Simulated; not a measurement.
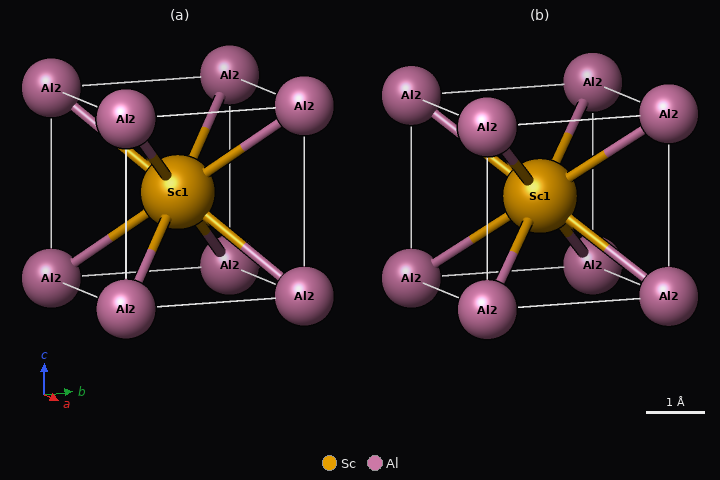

Left: a crystal of ScAl (set up in Pm-3m). Right: the same structure after one change, at the same scale. Style: ball-and-stick. Shown: the cell of the calculation, slightly off an axis.

All numbers below come from an electronic-structure code, DFT PBEsol, scalar-relativistic, plane waves, PAW. Settings: plane-wave cutoff 420 eV; k-point mesh 16 × 16 × 16; occupations gaussian; smearing width 0.1 eV; no spin polarisation.

Question: What was changed?

Answer: Uniaxial strain along c, −4.0 %, is applied. The a and b axes and the atoms are relaxed.

Question: And its effect?

Answer: It costs 4.4 meV per atom. The pressure goes from 0.0 to 0.6 GPa. The principal stresses (compression positive) are 1.9 GPa along c and none across it. Both are metals. Cell: a = b 3.344 → 3.402 Å (+1.7 %), c 3.344 → 3.211 Å (−4.0 %). Volume −0.6 %. The atoms keep their places relative to the cell (all moves are under 0.005 Å). Among the bonded contacts that change: Sc–Sc 3.344 → 3.211 to 3.402 Å, Al–Sc 2.896 → 2.892 Å. The space group (tolerance 0.01 Å) goes from Pm-3m (No. 221) to P4/mmm (No. 123).

Wall-clock times with 2 atoms in the input, where recorded: PBEsol single point, 3 s on one thread of Intel Xeon Platinum 8375C (Ice Lake); PBEsol cell relaxation, 40 s on one thread of Arm Neoverse V2. Each time covers all that its run computed. The hosts were shared, so the times are rough. The program was a development build.
